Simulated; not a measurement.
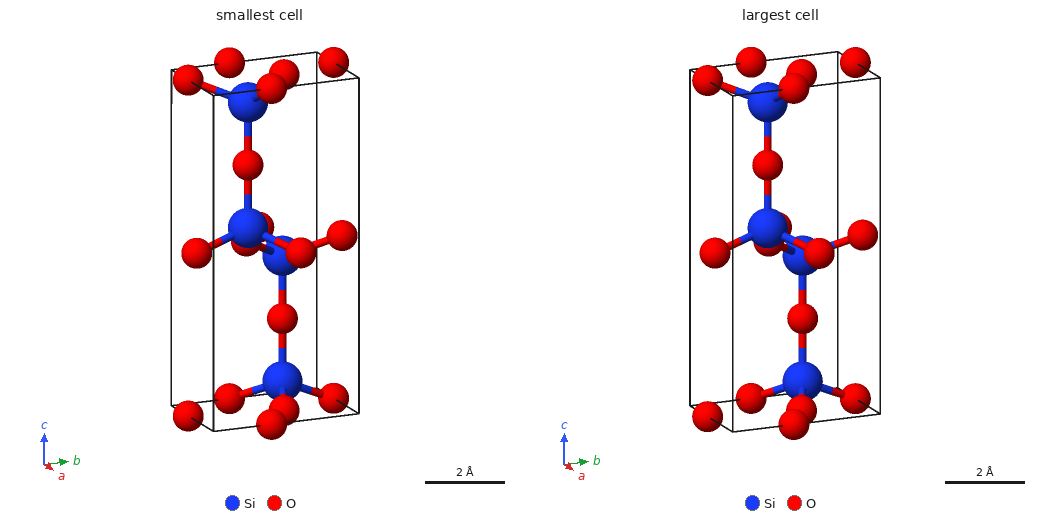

SiO₂, space group P6₃22 (No. 182), relaxed (cell and atoms, zero pressure) with four choices of dispersion term on top of PBEsol; the smallest and the largest of the relaxed conventional cells are drawn to one scale (sticks follow a distance rule). The start was a structure listed in the Materials Project. It needn't be the stable form of this composition.

Alike in all runs: unnamed code; functional PBEsol; potentials built-in PAW; cutoff 420 eV; k mesh 6 × 6 × 3 on the run's cell of 12 atoms; occupations fermi-dirac, width 0.05 eV; no spin polarisation; no spin-orbit coupling.

| level | volume (Å³/atom) | a (Å) | c (Å) | gap (eV) |
| --- | --- | --- | --- | --- |
| D4 | ? | ? | ? | ? |
| none | 15.90 | 5.063 | 8.593 | 5.57 |
| D3(BJ) | 15.39 | 4.985 | 8.586 | 5.59 |
| D3(BJ)-ATM | 15.44 | 4.992 | 8.587 | 5.59 |

**Fill in the row of D4.**

Volume 15.68 Å³/atom; a 5.029 Å; c 8.589 Å; gap 5.58 eV. That is between D3(BJ)-ATM and none in volume.

**Order the levels by the relaxed volume, smallest first.**

D3(BJ) (15.39 Å³/atom), D3(BJ)-ATM (15.44 Å³/atom), D4 (15.68 Å³/atom), none (15.90 Å³/atom). Rows within a few tenths of a per cent can't be told apart.

Gaps are the least found among the computed k-points; where the band edges lie elsewhere, the true gap is smaller, at times by an eV.

Caveat: the plane-wave basis is chosen anew once the cell has moved, so the energies of steps on either side of that aren't comparable; semilocal functionals give gaps below the measured ones.

Cost: 4 timed runs behind this (inputs of 12 atoms) needed 20 to 32 s of wall time each, on 4 threads of Arm Neoverse V2. Of these: PBEsol cell relaxation, 20 s; PBEsol+D4 cell relaxation, 29 s; PBEsol+D3(BJ) cell relaxation, 30 s. Launch command: `dft run input.yaml --threads 4 --pin off --max-ram 11264MiB --backend cpu --events-out ev --progress --plain --runs-dir out`. Each time covers all that its run computed. The hosts were shared, so the times are rough. The program was a development build.
